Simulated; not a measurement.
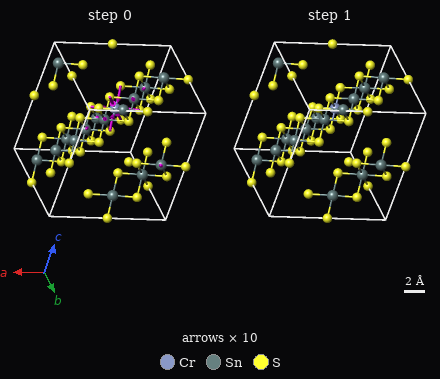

The structure of a defect cell of composition CrSn15S32 before (left) and after (right) a relaxation, at one scale. The purple arrows give the displacements, 10 times their true length.

A ball-and-stick model of the cell of the calculation (origin shifted), seen from a free direction.

Case: Cr on a Sn site (a), charge +0, atoms relaxed at the host's cell.

Computed with DFT PBE, scalar-relativistic, plane waves, PAW. (plane-wave cutoff 420 eV; k-point mesh 2 × 2 × 2; occupations gaussian; smearing width 0.01 eV; mesh shifted by (0.5, 0.5, 0.5); collinear spin; atoms relaxed in a fixed cell; force threshold 0.025 eV/Å; at most 45 steps)

Describe what moved and what it gained.

The run was cut off at its time limit before it had confirmed the relaxation, so the last structure need not be the relaxed one. The largest moves, 0.20 Å, are those of S atoms. By element the largest moves are S 0.20 Å, Sn 0.05 Å. Cr stays in place. The cell doesn't change. Among the contacts that change: Cr–S 2.599 → 2.404 Å, S–Sn 2.599 → 2.567 Å, S–Sn 2.599 → 2.606 Å. Among the angles between lasting bonds that change: S–Sn–S 89.1° → 82.1°, S–Sn–S 90.9° → 95.2°, Cr–S–Sn 90.9° → 94.8°. The energy falls by 0.608 eV per cell of the calculation in 1 geometry step. The largest force component goes from 0.75 to 0.27 eV/Å. Cost: 7.1 min on 4 threads of Arm Neoverse V1, on a shared host, peak memory 4.5 GiB.
